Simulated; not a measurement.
System: GaN, space group P6_3mc (No. 186).

Input file:
```
crystal:
  lattice:
    - [3.1826298538, 0.0, 0.0]
    - [-1.5913149269, 2.7562383042, 0.0]
    - [0.0, 0.0, 5.185375232]
  atoms:
    - { symbol: Ga, position: [0.3333333333, 0.6666666667, -0.0008090187] }
    - { symbol: Ga, position: [0.6666666667, 0.3333333333, 0.4991909813] }
    - { symbol: "N", position: [0.3333333333, 0.6666666667, 0.3758090187] }
    - { symbol: "N", position: [0.6666666667, 0.3333333333, 0.8758090187] }
basis:
  ecutwfc: 420
  ecutrho_ratio: 4
kpoints:
  mp_grid: { grid: [8, 8, 6] }
hamiltonian:
  xc: pbesol
scf:
  occupations: { method: gaussian, width: 0.05 }
output: {}
phonons:
  method: fd
  supercell: [2, 2, 2]
  qpath:
    path:
      - [[0.0, 0.0, 0.0], [0.5, 0.0, 0.0], [0.33333333, 0.33333333, 0.0], [0.0, 0.0, 0.0], [0.0, 0.0, 0.5], [0.5, 0.0, 0.5], [0.33333333, 0.33333333, 0.5], [0.0, 0.0, 0.5]]
      - [[0.5, 0.0, 0.5], [0.5, 0.0, 0.0]]
      - [[0.33333333, 0.33333333, 0.5], [0.33333333, 0.33333333, 0.0]]
    npoints: 6
  temperatures: { t_min: 0, t_max: 1000, t_step: 100 }
```

Run as:
```bash
dft run input.yaml --threads 4 --pin off --max-ram 7168MiB --backend cpu --events-out ev --progress --plain --runs-dir out
```

Method: plane-wave density functional theory, PAW datasets, Gaussian smearing 0.05 eV: harmonic lattice thermodynamics at fixed volume from displacements in the supercell given; kB is Boltzmann's constant. Level: PBEsol, no spin polarisation.

```tsv
setting	value
PAW set	soft_2
wave cutoff	420 eV
symmetry use	detected
k mesh of unit cell	8×8×6
supercell	(2, 2, 2)
```

Describe the result: the phonon free energy and phonon entropy against temperature. The temperature takes the values 100, 200, 300, 400, 500, 600, 700, 800, 900, 1000 K.

The phonon free energy falls from 75 meV/atom at temperature 100 K to −177 meV/atom at 1000 K. The phonon entropy rises from 0.426 kB/atom at temperature 100 K to 5.162 kB/atom at 1000 K. The zero point phonon energy is 76 meV/atom.

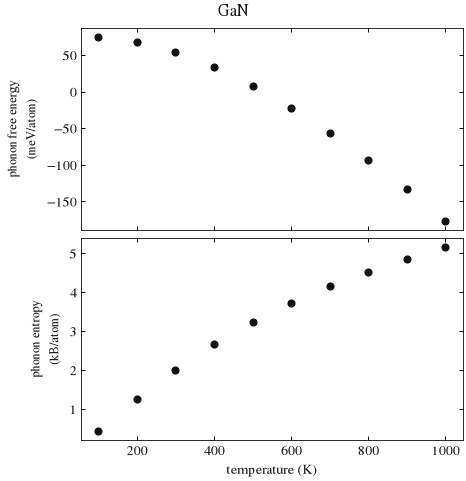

Cost: the PBEsol phonon run behind this needed 4.8 min of wall time on 4 threads of Intel Xeon at 2.5 GHz (Skylake/Cascade Lake), with a peak memory of 2.1 GiB. The host was shared, and the program was a development build.
